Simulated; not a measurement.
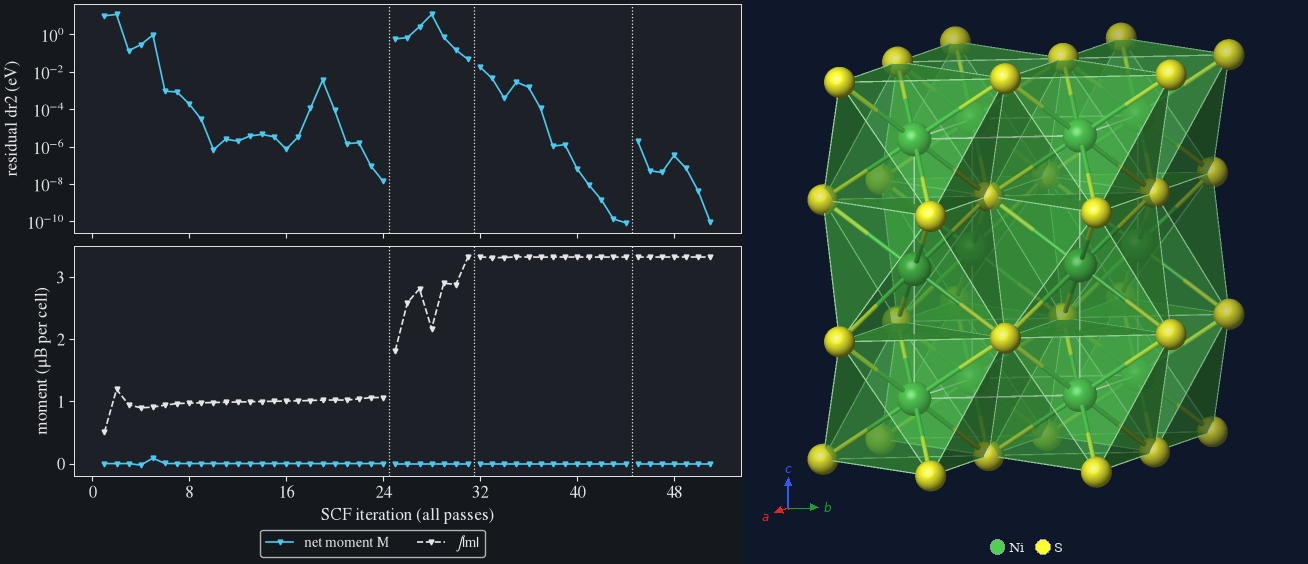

Beside the plot: the structure in its conventional cell.

Plot: SCF iterations of a calculation: density residual dr2, magnetic moments. NiS (P6_3/mmc, 4 atoms in the cell); DFT, HSE06, PAW, plane waves, scalar-relativistic; cutoff 420 eV, 5×5×3 k-mesh, Gaussian smearing of 0.02 eV, collinear spins. Setting under test: moments ↑↓ scaled by 0.4, no search for lower states. The run starts with a semilocal functional; after that each stretch between dotted lines is one SCF of the hybrid functional between two exact rebuilds of the exchange operator by the outer loop. The program stopped pass 2 early, since the exchange operator was about to change. dr2 is the charge part; the magnetisation has a residual of its own.

Converged, in 51 iterations in all. There are 4 passes, of 24, 7, 13 and 7 iterations. In pass 1 (steps counted along the axis), the residual falls unevenly and jumps up by a factor of two or more 6 times on the way down, most sharply at step 18 (by a factor of about 30). Each pass of the outer loop starts from a smaller residual than the one before, as the exchange operator settles. The program keeps the magnetisation out of the quasi-Newton mixer until iteration 16 and then restarts the mixer with it. The residual starts near 10 and ends near 9 × 10⁻¹¹ eV. The net moment stays near 0.00 μB per cell. ∫|m| ends at 3.3 μB, so the local moments cancel.

The run behind this (4 atoms in its input) took 33 s of wall time on 4 threads of Arm Neoverse V1, with a peak memory of 1 GiB. Command: `dft run input.yaml --threads 4 --pin off --max-ram 10240MiB --backend cpu --events-out ev --progress --plain --runs-dir out`. The host was shared, so the time is rough. The program was a development build.
